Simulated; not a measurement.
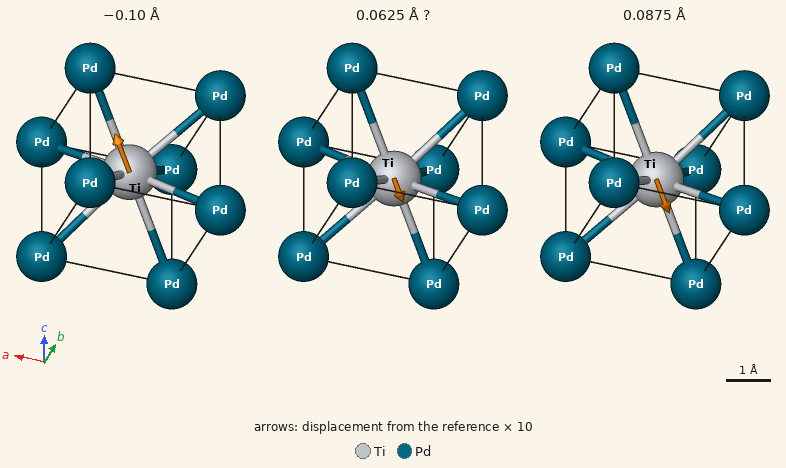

A scan of crystalline TiPd (Pm-3m): the whole Ti sublattice is shifted rigidly, towards the nearest copy of atom 2 (Pd) at 2.754 Å, all else fixed. The picture is a ball-and-stick view of the cell of the calculation, seen from a free direction. Orange arrows: displacements from the reference.

These are results of DFT PBEsol, scalar-relativistic, plane waves, PAW, not measurements. (plane-wave cutoff 420 eV; k-point mesh 16 × 16 × 16; occupations gaussian; smearing width 0.15 eV; no spin polarisation). Energies (free energies at the smearing named) are counted from the cell as listed in its source, which wasn't relaxed.

| displacement (Å) | E − E(ref) (meV/cell) |
| --- | --- |
| −0.1000 | 14.0 |
| −0.0500 | 3.5 |
| 0.0000 | 0.0 |
| 0.0125 | 0.2 |
| 0.0250 | 0.9 |
| 0.0375 | 2.0 |
| 0.0625 | ? |
| 0.0750 | 7.8 |
| 0.0875 | 10.7 |

> Fill in the missing row.

A straight line between the two neighbours gives 5.9 meV/cell. A cubic through the four nearest rows (0.0250, 0.0375, 0.0750, 0.0875) gives, with Lagrange weights, (−0.2000)(0.9) + (0.5000)(2.0) + (1.0000)(7.8) + (−0.3000)(10.7) = 5.4 meV/cell. The calculation gives 5.4 meV/cell, so the cubic is right to the digits shown and the straight line 0.5 meV/cell too high, as the curve bends upwards here.

The whole profile:

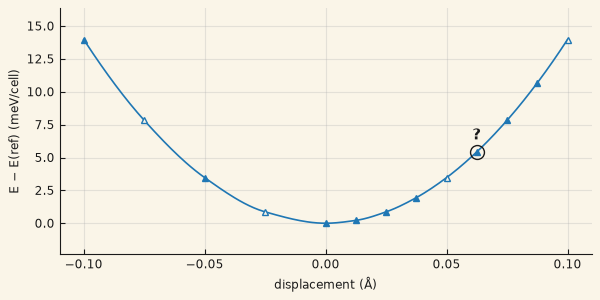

Timing: 9 of the runs behind this (PBEsol single point; inputs of 2 atoms) took 7.8 to 24 s of wall time each (median 24 s), on one thread of Arm Neoverse V1. Launch command: `dft run input.yaml --threads 1 --pin off --max-ram 2560MiB --backend cpu --events-out ev --progress --plain --runs-dir out`. The hosts were shared, so the times are rough. The program was a development build.
